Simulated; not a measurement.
System: a (001) slab cut from P (Cmce), unrelaxed, 10 atoms in the cell.

```
P
1.0
     3.31043    0.00000    0.00000
    -1.65522    5.64272    0.00000
     0.00000    0.00000   25.60794
P
10
Direct
  0.90593 0.81186 0.29288
  0.40593 0.81186 0.35116
  0.59407 0.18814 0.38187
  0.09407 0.18814 0.44015
  0.90593 0.81186 0.47086
  0.40593 0.81186 0.52914
  0.59407 0.18814 0.55985
  0.09407 0.18814 0.61813
  0.90593 0.81186 0.64884
  0.40593 0.81186 0.70712
```

DFT PBE, scalar-relativistic, plane waves, PAW, no spin polarisation, 11×6×1 k mesh, 420 eV cutoff.

What does the potential across the slab give for the work function?

The work function is 5.34 eV, the same on both faces. The two vacuum levels agree, so the slab has no net dipole along its normal. The outermost atoms are 10.6 Å apart, which leaves 15.0 Å of vacuum in a cell 25.6 Å high.

The atoms aren't at rest in this cell (largest force 1.3 eV/Å), so the relaxed material can differ.

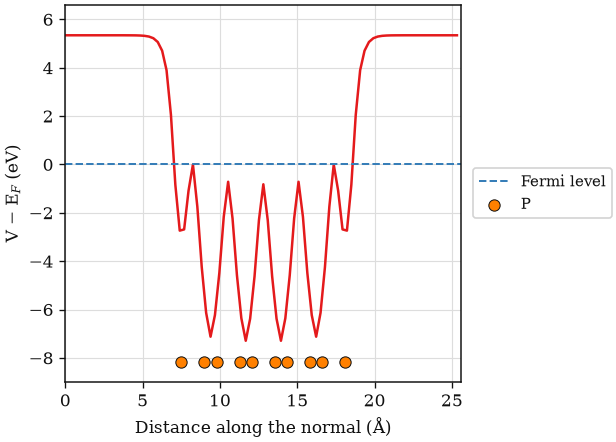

Plane-averaged electrostatic potential energy of an electron across the slab; circles at the bottom mark the heights of the atoms.

The PBE single point behind this (10 atoms in its input) needed 2.1 min of wall time on one thread of Intel Xeon at 2.5 GHz (Skylake/Cascade Lake), with a peak memory of 0.78 GiB. The host was shared, so the time is rough. The program was a development build.
